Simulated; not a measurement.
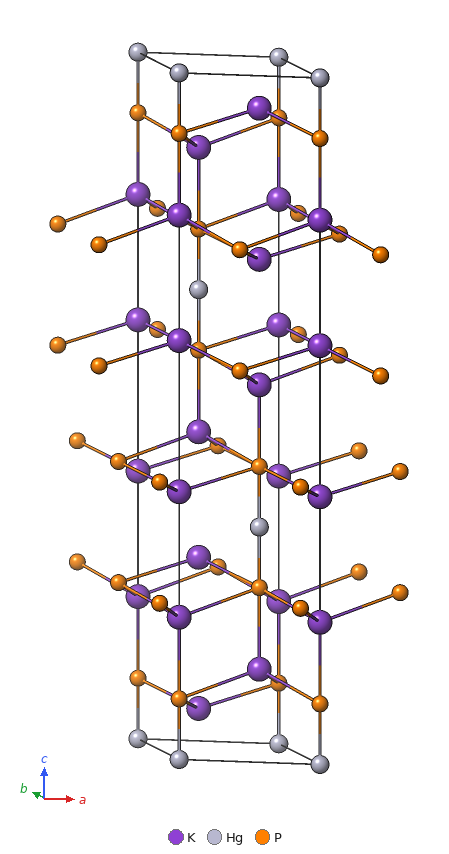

The structure above is drawn in ball-and-stick style and viewed slightly off an axis. Atoms at the boundary of the conventional unit cell (the box) are drawn once for each face, edge or corner they touch. Some atoms of the next cells are drawn as well.

K$_{4}$HgP$_{2}$, space group R-3m (No. 166), a = 5.653 Å, b = 5.653 Å, c = 27.102 Å, α = 90.00°, β = 90.00°, γ = 120.00°. Origin of the cell: a structure as deposited in the Crystallography Open Database. Earlier steps of the study may have refined or changed the cell and positions. An electronic-structure calculation with the program was run on it.

This one geometry was computed with an electronic-structure code (DFT, plane waves, PAW) at five levels of theory: r2SCAN, PBE with spin-orbit coupling, PBE, PBE0 and HSE06. It was relaxed beforehand with r2SCAN.

**How does the band gap change with the level of theory?**

PBE: a gap of 1.00 eV, indirect; PBE with spin-orbit coupling: a gap of 1.01 eV, indirect; r2SCAN: a gap of 1.30 eV, indirect; HSE06: a gap of 1.63 eV, indirect; PBE0: a gap of 2.27 eV, indirect.

**Collect the results in a table.**

| level | cutoff (eV) | k-mesh of the run's cell | gap (eV) | pressure (GPa) |
| --- | --- | --- | --- | --- |
| r2SCAN | 500 | 6×6×6 | 1.30 | 0.0 |
| PBE with spin-orbit coupling | 420 | 6×6×6 | 1.01 | 0.4 |
| PBE | 420 | 6×6×6 | 1.00 | 0.6 |
| PBE0 | 420 | 4×4×4 | 2.27 | 0.1 |
| HSE06 | 420 | 4×4×4 | 1.63 | 0.2 |

Gaps are taken on the k-mesh or band path of each run.

Run times: 5 timed runs behind this (inputs of 7 atoms) needed 10 to 82 s of wall time each (median 15 s), on 2 threads of AMD EPYC 7R13 (Zen 3), plus one NVIDIA H100 GPU for 3 of the runs. Of these: PBE band structure, 10 s on 2 threads; HSE06 single point, 82 s on one NVIDIA H100 GPU, with 2 threads. This isn't a like-for-like benchmark. The hosts were shared, so the times are rough. The program was a development build.
